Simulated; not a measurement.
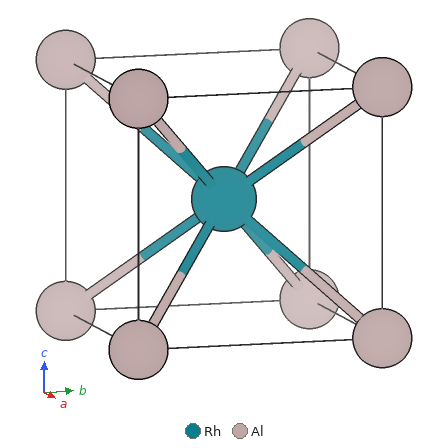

System: AlRh, space group Pm-3m (No. 221). The picture shows the conventional cell.

Structure:
```
Rh Al
1.0
     2.97732    0.00000    0.00000
     0.00000    2.97732    0.00000
     0.00000    0.00000    2.97732
Rh Al
1 1
Direct
  0.50000 0.50000 0.50000
  0.00000 0.00000 0.00000
```

How it was computed, with an electronic-structure code: plane-wave DFT, no spin polarisation; energies at scaled volumes of the given cell, shape and fractions fixed, counted from the fit's minimum, third-order Birch-Murnaghan fit. Level: PBEsol.

k mesh 9×9×9; occupations Fermi–Dirac; smearing width 0.05 eV; potentials JTH PAW; wave cutoff 2100 eV; density cutoff 8400 eV.

Describe the result: the energy and pressure against volume. The volume takes the values 12.40, 12.67, 12.93, 13.20, 13.46, 13.72, 13.99 Å³/atom.

A third-order Birch–Murnaghan fit gives V0 = 13.12 Å³/atom, B0 = 214 GPa and B′ = 4.5. The energy is 28.99 meV/atom at volume 12.40 Å³/atom and 33.94 meV/atom at 13.99 Å³/atom; the lowest computed point is at volume 13.20 Å³/atom (0.28 meV/atom), in a single well. The pressure falls from 13.65 GPa at volume 12.40 Å³/atom to −11.83 GPa at 13.99 Å³/atom, and changes sign near 13.12 Å³/atom.

| volume (Å³/atom) | energy (meV/atom) | pressure (GPa) |
| --- | --- | --- |
| 12.40 | 28.99 | 13.65 |
| 12.67 | 11.13 | 8.14 |
| 12.93 | 1.86 | 3.21 |
| 13.20 | 0.28 | −1.20 |
| 13.46 | 5.57 | −5.15 |
| 13.72 | 17.01 | −8.67 |
| 13.99 | 33.94 | −11.83 |

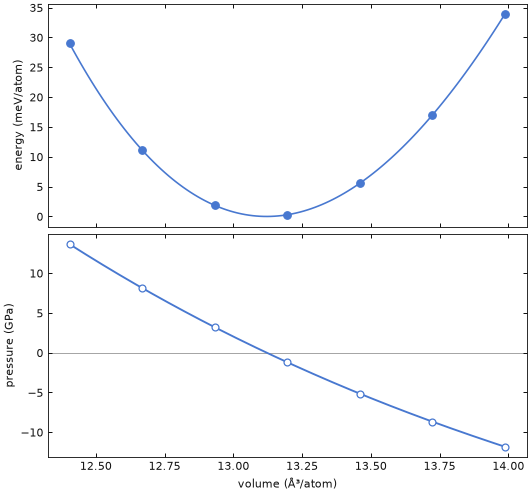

Timing: the PBEsol equation of state behind this (2 atoms in its input) took 40 s on 2 threads of AMD EPYC 7R43 (Zen 3). The host was shared, and the program was a development build.
